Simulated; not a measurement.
**Two runs on TiO$_{2}$**

System: TiO$_{2}$ (6 atoms in the cell).
Method of run A: DFT, PBE, plane waves, PAW, Ueff = 5 eV on Ti d, spin-polarised.

The structure derives from a Materials Project entry. Text and figures count atoms from 1; the logs count them from 0 in places.

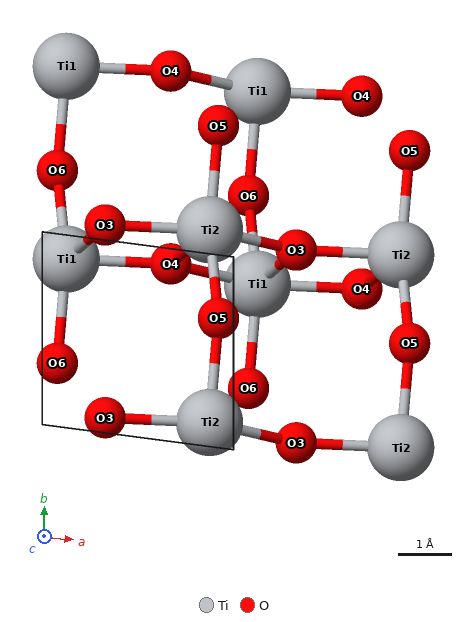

Fig. 1: The input geometry (ball-and-stick view of the cell of the calculation, repeated 2 × 2 × 1, along the c axis; atoms are numbered from 1 in the order of the input).

## Input, run A
```yaml
crystal:
  lattice:
    - [2.7445919598, -2.7446741356, -0.0202575254]
    - [2.7445919598, 2.7446741356, -0.0202575254]
    - [-2.7066524066, 0.0, 5.0328816763]
  atoms:
    - { symbol: Ti, position: [0.1250076389, 0.8749923611, 0.25] }
    - { symbol: Ti, position: [0.8749923611, 0.1250076389, 0.75] }
    - { symbol: O, position: [0.3285348016, 0.0785736866, 0.6570500998] }
    - { symbol: O, position: [0.6714651984, 0.9214263134, 0.3429499002] }
    - { symbol: O, position: [0.9214263134, 0.6714651984, 0.8429499002] }
    - { symbol: O, position: [0.0785736866, 0.3285348016, 0.1570500998] }
basis:
  ecutwfc: 420
kpoints:
  mp_grid: { grid: [6, 6, 6] }
hamiltonian:
  xc: pbe
  hubbard: { sites: [{ species: Ti, l: d, u_eff: 5.0 }], double_counting: fll }
scf:
  occupations: { method: gaussian, width: 0.02 }
output:
  forces: true
  eigenvalues: true
  stress: true
relax:
  adjacent_minimum: "off"
  f_tol: 0.01
  max_steps: 30
  cell: { stress_tol: 0.1, fix: [volume] }
magnetization:
  spin_polarized: true
```

Launched with:
```bash
dft run input.yaml --threads 1 --pin off --max-ram 2560MiB --backend cpu --events-out ev --progress --plain --runs-dir out
```

Hardware: 1 thread of Intel Xeon (Granite Rapids), 32 GiB of memory available, shared host.

## Output, shortened to warnings, some set-up lines, iterations and results (run A)
```
Basis set: ecut = 420 eV, 1485 PW (Γ), exchange–correlation on 54×54×80 points (8 copies of the dense FFT grid, shifted against one another)
Symmetry: 4 space group operations
k-points: 68 of 216
Initial density: superposition of atomic densities (chi_scale 0.1, normalization cell, long waves kept (reshape's long-wave potential 0.00 eV rms))
[...]
SCF iter   1: F=—  HF=-7270.031066 eV  |F-HF|=—  |Δ(HF+E_count)|=         —  Δρ=4.52e-2 (↑4.52e-2 ↓4.52e-2)  dr2=7.01e0  dr2_m=0.00e0  M=0.000 μB ∫|m|=0.000 μB  β_m=0.30  …
SCF iter   2: F=—  HF=-7268.517760 eV  |F-HF|=—  |Δ(HF+E_count)|=    1.51e0  Δρ=1.99e-2 (↑1.99e-2 ↓1.95e-2)  dr2=8.94e-1  dr2_m=1.77e-2  M=0.305 μB ∫|m|=0.306 μB  …
SCF iter   3: F=—  HF=-7268.948017 eV  |F-HF|=—  |Δ(HF+E_count)|=         —  Δρ=2.01e-2 (↑1.99e-2 ↓2.01e-2)  dr2=9.96e-1  dr2_m=1.55e-2  M=0.000 μB ∫|m|=0.030 μB  β_m=0.30  …
SCF iter   4: F=—  HF=-7269.011180 eV  |F-HF|=—  |Δ(HF+E_count)|=         —  Δρ=1.52e-2 (↑1.52e-2 ↓1.52e-2)  dr2=5.35e-1  dr2_m=0.00e0  M=0.000 μB ∫|m|=0.000 μB  β_m=0.30  …
SCF iter   5: F=—  HF=-7269.057528 eV  |F-HF|=—  |Δ(HF+E_count)|=   4.63e-2  Δρ=1.19e-2 (↑1.19e-2 ↓1.19e-2)  dr2=3.39e-1  dr2_m=0.00e0  M=0.000 μB ∫|m|=0.000 μB  β_m=0.63  …
[... 34 lines ...]
SCF iter   3: F=—  HF=-7269.159584 eV  |F-HF|=—  |Δ(HF+E_count)|=   5.43e-5  Δρ=3.81e-6 (↑3.81e-6 ↓3.81e-6)  dr2=2.81e-8  dr2_m=0.00e0  M=0.000 μB ∫|m|=0.000 μB  β_m=0.51  …
SCF iter   4: F=—  HF=-7269.159584 eV  |F-HF|=—  |Δ(HF+E_count)|=   3.26e-7  Δρ=5.94e-7 (↑5.94e-7 ↓5.94e-7)  dr2=9.24e-10  dr2_m=0.00e0  M=0.000 μB ∫|m|=0.000 μB  β_m=0.75  …
SCF iter   5: F=-7269.159584 eV  HF=-7269.159584 eV  |F-HF|=6.48e-10  |Δ(HF+E_count)|=   8.18e-9  Δρ=2.76e-7 (↑2.76e-7 ↓2.76e-7)  dr2=2.19e-10  dr2_m=0.00e0  M=0.000 μB …
SCF 6 converged in 5 iterations: F = -7269.159584 eV  dr2 = 2.19e-10
relax step   5: F+E_penalty+E_count = -7269.15958432 eV  Δ(F+E_penalty+E_count) = +1.169e-4 eV  max|allowed force component| = 3.761e-5 eV/Å  Δτ_max = 0.0000 Å  P = -8.378 …
basis re-selected at this cell: Δ(F+E_penalty+E_count) = +1.169e-4 eV, ΔP = -0.001 GPa vs the last step (what re-selecting the basis moved, of the pressure what is left beyond the Pulay correction that the steps carried, after the strain that the cell walked since its last selection, with what the …
SCF converged after 5 iterations
Magnetization: 0.0000 μB (24.0000 up, 24.0000 down)
Absolute magnetization: 0.0000 μB (∫|ρ↑−ρ↓|)
Spin contamination: 0.0000 ħ² per cell (⟨S²⟩ above its minimum at these occupations)
Per-site moments (μB) at R_I (Å): [(0.0, 0.8235931245016578), (0.0, 0.8235931245016577), (0.0, 0.8235931245016577), (0.0, 0.8235931245016582), (0.0, 0.823593124501658), (0.0, 0.8235931245016578)]
Free energy (F): -7269.159584 eV
Harris-Foulkes:  -7269.159584 eV  (|F-HF|=6.48e-10)
Internal energy: -7269.159584 eV  (E = F + TS)
E sigma→0 (E₀):  -7269.159584 eV
Fermi energy:    7.720978 eV
--- Per-component energies (eV) ---
  E_band       = -517.848036
  E_kinetic    = 1235.997545
  E_local      = -3742.113605  (includes V_loc(G=0)·N_el)
  E_nonlocal   = 192.381051
  E_hartree    = 1441.095558
  E_xc         = -490.797442
  E_vxc        = -621.216339  (∫ρ·V_xc dr)
  E_hubbard    = 7.753549  (on-site DFT+U / exact-exchange correction)
  E_vhub       = 5.499297  (the Hubbard potential's part of the band-sum identity)
  E_paw        = -2718.523277  (= ΣΔE_a)
  E_vpaw       = -470.597503  (= ΣTr[D̂ρ^β])
  E_aug_tail   = 0.010408  (compensation charges beyond the density's cutoff)
  E_ewald      = -3194.963370
  E_smearing   = -0.000000  (= −TS)
  E_closure    = -0.000000  (closes the sum)
  Σ components = -7269.159584   (vs F -7269.159584, Δ=0.00e0)
--- Forces (eV/Å), atoms counted from 1 ---
  atom   1  Ti     0.00000000     0.00003285     0.00000000
  atom   2  Ti    -0.00000000    -0.00003285    -0.00000000
  atom   3  O      0.00003761     0.00001677     0.00001551
  atom   4  O     -0.00003761    -0.00001677    -0.00001551
  atom   5  O     -0.00003761     0.00001677    -0.00001551
  atom   6  O      0.00003761    -0.00001677     0.00001551
  max |Σ_I F_I| component: 0.00e0 eV/Å
--- Stress (GPa, compression-positive) ---
       -8.387372       0.000000      -0.001746
        0.000000      -8.387192       0.000000
       -0.001746       0.000000      -8.359752
  P = ⅓ Tr σ = -8.3781 GPa (-83.781 kbar)
[...]
```

The input of run B differs as follows (lines with − go, lines with + come):
```diff
-  hubbard: { sites: [{ species: Ti, l: d, u_eff: 5.0 }], double_counting: fll }
+  hubbard: { sites: [{ species: Ti, l: d, u_eff: 4.0 }] }
-magnetization:
-  spin_polarized: true
```

How does run B compare with run A?

The total energies belong to different models, so their difference says nothing on which is more stable or more accurate. The gap on the mesh goes from 2.76 to 2.61 eV. The pressure goes from −8.38 to −9.13 GPa. On the same kind of shared host run B took about 0.68 times as long.

## Output, shortened to warnings, some set-up lines, iterations and results (run B)
```
Basis set: ecut = 420 eV, 1485 PW (Γ), exchange–correlation on 54×54×80 points (8 copies of the dense FFT grid, shifted against one another)
Symmetry: 4 space group operations
k-points: 68 of 216
Initial density: superposition of atomic densities (chi_scale 0.1, normalization cell, long waves of neutral atoms under a Hubbard term (reshape's long-wave potential 0.00 eV rms, cloud 2.26 Å wide))
[...]
SCF iter   1: F=—  HF=-7271.414028 eV  |F-HF|=—  |Δ(HF+E_count)|=         —  Δρ=8.31e-2  dr2=5.89e0  ethr=3.10e-3  ⟨swp⟩=5.1  Hψ=8195  notcnv=0
SCF iter   2: F=—  HF=-7270.800168 eV  |F-HF|=—  |Δ(HF+E_count)|=   6.14e-1  Δρ=5.43e-2  dr2=1.57e0  ethr=3.10e-3  ⟨swp⟩=2.5  Hψ=4022  notcnv=0  defer=118
SCF iter   3: F=—  HF=-7270.672326 eV  |F-HF|=—  |Δ(HF+E_count)|=   1.28e-1  Δρ=2.36e-2  dr2=4.04e-1  ethr=3.10e-3  ⟨swp⟩=2.1  Hψ=3012  notcnv=0  defer=118
SCF iter   4: F=—  HF=-7270.712423 eV  |F-HF|=—  |Δ(HF+E_count)|=   4.01e-2  Δρ=6.10e-3  dr2=4.56e-2  ethr=8.41e-4  ⟨swp⟩=2.1  Hψ=2909  notcnv=0  defer=112
SCF iter   5: F=—  HF=-7270.717505 eV  |F-HF|=—  |Δ(HF+E_count)|=   5.08e-3  Δρ=2.26e-3  dr2=7.06e-3  ethr=9.51e-5  ⟨swp⟩=2.5  Hψ=3167  notcnv=0  defer=111
[... 23 lines ...]
SCF iter   3: F=—  HF=-7270.726006 eV  |F-HF|=—  |Δ(HF+E_count)|=   5.01e-5  Δρ=6.24e-6  dr2=2.82e-8  ethr=1.85e-10  ⟨swp⟩=2.0  Hψ=3128  notcnv=0
SCF iter   4: F=—  HF=-7270.726006 eV  |F-HF|=—  |Δ(HF+E_count)|=   8.61e-9  Δρ=1.29e-6  dr2=1.15e-9  ethr=5.87e-11  ⟨swp⟩=2.0  Hψ=2686  notcnv=0
SCF iter   5: F=-7270.726006 eV  HF=-7270.726006 eV  |F-HF|=1.06e-10  |Δ(HF+E_count)|=   1.01e-8  Δρ=4.65e-7  dr2=1.02e-10  ethr=1.00e-12  ⟨swp⟩=4.8  Hψ=6772  notcnv=0
SCF 4 converged in 5 iterations: F = -7270.726006 eV  dr2 = 1.02e-10
relax step   4: F+E_penalty+E_count = -7270.72600599 eV  Δ(F+E_penalty+E_count) = +1.648e-4 eV  max|allowed force component| = 5.394e-3 eV/Å  Δτ_max = 0.0000 Å  P = -9.128 …
basis re-selected at this cell: Δ(F+E_penalty+E_count) = +1.648e-4 eV, ΔP = -0.001 GPa vs the last step (what re-selecting the basis moved, of the pressure what is left beyond the Pulay correction that the steps carried, after the strain that the cell walked since its last selection, with what the …
SCF converged after 5 iterations
Free energy (F): -7270.726006 eV
Harris-Foulkes:  -7270.726006 eV  (|F-HF|=1.06e-10)
Internal energy: -7270.726006 eV  (E = F + TS)
E sigma→0 (E₀):  -7270.726006 eV
Fermi energy:    7.564402 eV
--- Per-component energies (eV) ---
  E_band       = -517.166878
  E_kinetic    = 1235.841778
  E_local      = -3743.995970  (includes V_loc(G=0)·N_el)
  E_nonlocal   = 193.112114
  E_hartree    = 1442.762206
  E_xc         = -490.585106
  E_vxc        = -620.948465  (∫ρ·V_xc dr)
  E_hubbard    = 6.328357  (on-site DFT+U / exact-exchange correction)
  E_vhub       = 4.475367  (the Hubbard potential's part of the band-sum identity)
  E_paw        = -2718.874102  (= ΣΔE_a)
  E_vpaw       = -471.186663  (= ΣTr[D̂ρ^β])
  E_aug_tail   = 0.010362  (compensation charges beyond the density's cutoff)
  E_ewald      = -3195.325645
  E_smearing   = -0.000000  (= −TS)
  E_closure    = -0.000000  (closes the sum)
  Σ components = -7270.726006   (vs F -7270.726006, Δ=0.00e0)
--- Forces (eV/Å), atoms counted from 1 ---
  atom   1  Ti     0.00000000    -0.00086766     0.00000000
  atom   2  Ti     0.00000000     0.00086766     0.00000000
  atom   3  O     -0.00539423     0.00493531    -0.00084430
  atom   4  O      0.00539423    -0.00493531     0.00084430
  atom   5  O      0.00539423     0.00493531     0.00084430
  atom   6  O     -0.00539423    -0.00493531    -0.00084430
  max |Σ_I F_I| component: 0.00e0 eV/Å
--- Stress (GPa, compression-positive) ---
       -9.126654       0.000000      -0.044624
        0.000000      -9.126049       0.000000
       -0.044624       0.000000      -9.132765
  P = ⅓ Tr σ = -9.1285 GPa (-91.285 kbar)
Occupation matrices written to [file]
--- Relaxed structure (3 steps of the walk, 3 accepted, 1 SCFs on fresh bases) ---
  F+E_penalty+E_count = -7270.72600599 eV   max|allowed force component| = 5.394e-3 eV/Å   (the final SCF, on the basis selected at the relaxed cell)
  cell:  # Å, volume = 75.5245 Å³
    - [2.738111008476254, -2.7381872327098162, -0.020013533891932198]
[...]
```

## The two runs side by side

```tsv
quantity	run A	run B
outcome	converged	converged
free energy per atom (eV)	−1211.5266	−1211.7877
gap on the mesh (eV)	2.76	2.61
net moment of the cell (μB)	0.00	–
absolute moment of the cell (μB)	0.00	–
pressure (GPa)	−8.38	−9.13
largest force (eV/Å)	0.000	0.007
irreducible k-points	68	68
SCF iterations	–	25
wall time (shared host)	33 s	22 s
```

For run A: Warnings: spin is on but no starting moments are given. The cell is under a tension of 8.4 GPa at this level, so it is not at its volume of zero pressure. For run B: The cell is under a tension of 9.1 GPa at this level, so it is not at its volume of zero pressure.
